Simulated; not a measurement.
## Electronic structure of GaP in real space

Input file:

```
crystal:
  lattice:
    - [1.9430151755, 1.1218003346, 6.4308101003]
    - [-1.9430151755, 1.1218003346, 6.4308101003]
    - [0.0, -2.2436006692, 6.4308101003]
  atoms:
    - { symbol: Ga, position: [0.564628, 0.564628, 0.564628] }
    - { symbol: Ga, position: [0.435372, 0.435372, 0.435372] }
    - { symbol: P, position: [0.942611, 0.942611, 0.942611] }
    - { symbol: P, position: [0.057389, 0.057389, 0.057389] }
hamiltonian:
  xc: pbe0
  pseudopotentials: { kind: paw }
kpoints:
  mp_grid: { grid: [6, 6, 6] }
  band_path:
    path:
      - [[0.0, 0.0, 0.0], [0.5, 0.0, 0.0], [0.5, 0.1869532309, -0.1869532309]]
      - [[0.8130467691, 0.5, 0.1869532309], [0.5, 0.5, 0.5], [0.0, 0.0, 0.0], [0.3434766155, 0.0, -0.3434766155]]
      - [[0.6565233845, 0.3434766155, 0.0], [0.5, 0.5, 0.0], [0.6565233845, 0.6565233845, 0.1869532309], [0.5, 0.5, 0.5]]
      - [[0.5, 0.0, 0.0], [0.8130467691, 0.3434766155, 0.3434766155]]
    npoints: 4
scf:
  occupations: { method: fermi_dirac, width: 0.05 }
  n_extra_bands: 10
output:
  forces: true
  stress: true
  eigenvalues: true
  fatbands: false
  write_density: true
  write_potential: true
  elf: true
  volumetric_format: npy
```

Below, planes, directions and counts refer to the conventional cell (a = 3.89 Å, b = 3.89 Å, c = 19.29 Å, α = 90.00°, β = 90.00°, γ = 120.00°).

Space group R-3m; a structure from a database of computed crystals, not necessarily the ambient phase; computed pressure about −2 GPa in this cell.

All numbers below come from Kohn-Sham DFT of a periodic cell, PBE0, built-in PAW.

Core electrons are frozen (PAW), and the valence fields are smoothed inside the atomic spheres.

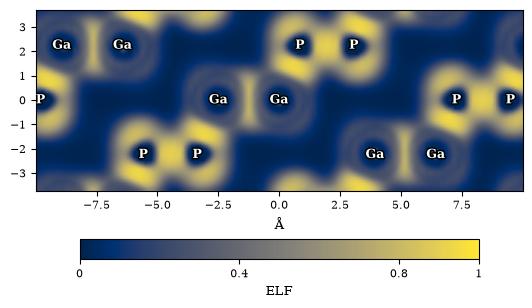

Figure 1. Electron localisation function on the (110) plane of the conventional cell.

Question: What do the fields say about this system?

Answer: Atoms in the plane: Ga and P.
P–P (2.21 Å): the ELF peaks at about 0.90 between the atoms: a covalent bond.
Ga–P (2.40 Å): the ELF peaks at about 0.95 in the valence shell of P, 0.8 Å from its nucleus, and is about 0.80 at the midpoint.
Ga–Ga (2.49 Å): the ELF peaks at about 0.75 between the atoms (a shared electron pair).

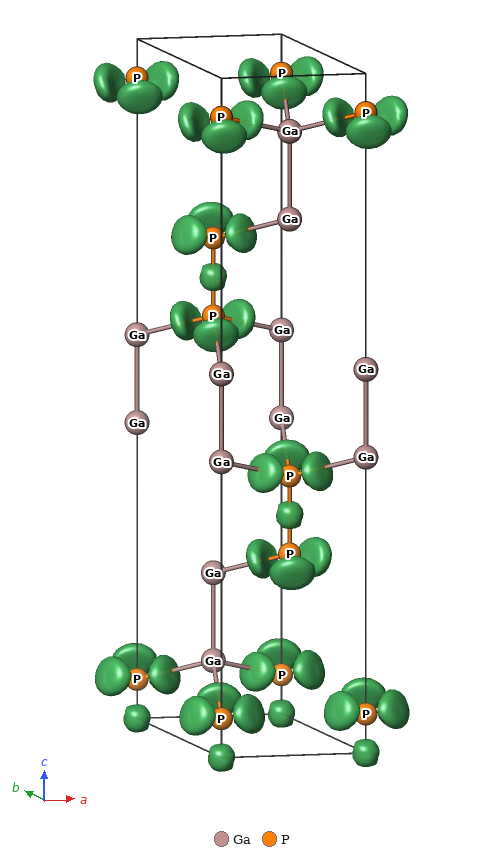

Figure 2. Isosurface of the electron localisation function at 0.85 (green), seen at an oblique angle. Core shells and regions of very low density are left out. Sticks mark near contacts.

Question: Where are the electrons localised?

Answer: The ELF exceeds this value in three regions between bonded P–P atoms (shared pairs) and 18 lobes of the valence shell of P pointing towards Ga (polar bonds), counted in one cell of 12 atoms. Regions shared between cells count once.

Question: Does the calculation make it a metal, or give it a gap?

Answer: It is gapped, with a Kohn–Sham gap of 2.1 eV on the k-point mesh (the band edges may lie off the mesh, which would make the gap smaller).

The PBE0 band structure behind this (4 atoms in its input) took 2.1 min of wall time on one NVIDIA H100 GPU, with 2 threads of AMD EPYC 7R13 (Zen 3). The host was shared with other jobs. The program was a development build.
